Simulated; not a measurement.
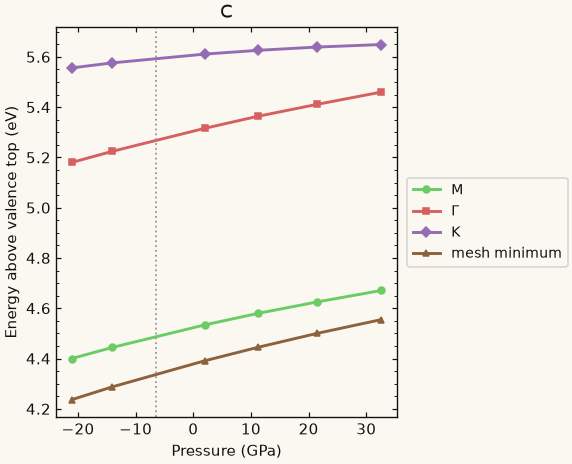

Lowest conduction level at each named k point, counted from the valence-band top at Γ, and the lowest one over the whole k mesh (the mesh minimum, which lies off these points). One run is left out (dotted line).

System: C, space group P6_3/mmc (No. 194), 12 atoms in the cell. The cell is scaled at fixed shape and fractional positions. At 5.67 Å³/atom, a = 2.522 Å, c = 12.356 Å (hexagonal axes). Computed with an electronic-structure code: PBE, NC, no spin polarisation, no spin-orbit coupling, 12×12×3 k mesh, 1116 eV cutoff, Fermi-Dirac smearing of 0.05 eV.

```csv
pressure,M (eV),Γ (eV),K (eV),mesh minimum (eV),volume (Å³/atom)
−21.1 GPa,4.40,5.18,5.56,4.24,6.01
−14.1 GPa,4.44,5.22,5.58,4.29,5.90
2.0 GPa,4.53,5.32,5.61,4.39,5.67
11.3 GPa,4.58,5.36,5.63,4.45,5.56
21.5 GPa,4.62,5.41,5.64,4.50,5.45
32.6 GPa,4.67,5.46,5.65,4.55,5.33
```

### What does the missing run, at −6.4 GPa, give?

Fits through the other points give 4.48 eV at M, 5.26 eV at Γ, 5.59 eV at K and 4.33 eV at the mesh minimum (straight lines). The run itself gives 4.49, 5.27, 5.60 and 4.34 eV, within 0.01 eV of the estimates.

### What are the pressure coefficients?

Straight lines through the points have slopes of +5 at M, +5 at Γ, +2 at K and +6 at the mesh minimum (meV per GPa).

LDA, GGA and most meta-GGA functionals understate gaps. This is a hexagonal form of diamond, not graphite.

Wall-clock times with 12 atoms in the input: PBE single point (6 runs), 6.4 to 9.2 s each on 2 threads of Arm Neoverse V2; PBE band structure, 25 s on 4 threads of Arm Neoverse V1. Launch command of the longest: `dft run input.yaml --threads 4 --pin off --max-ram 11264MiB --backend cpu --events-out ev --progress --plain --runs-dir out`. This isn't a like-for-like benchmark. The hosts were shared with other jobs. The program was a development build.
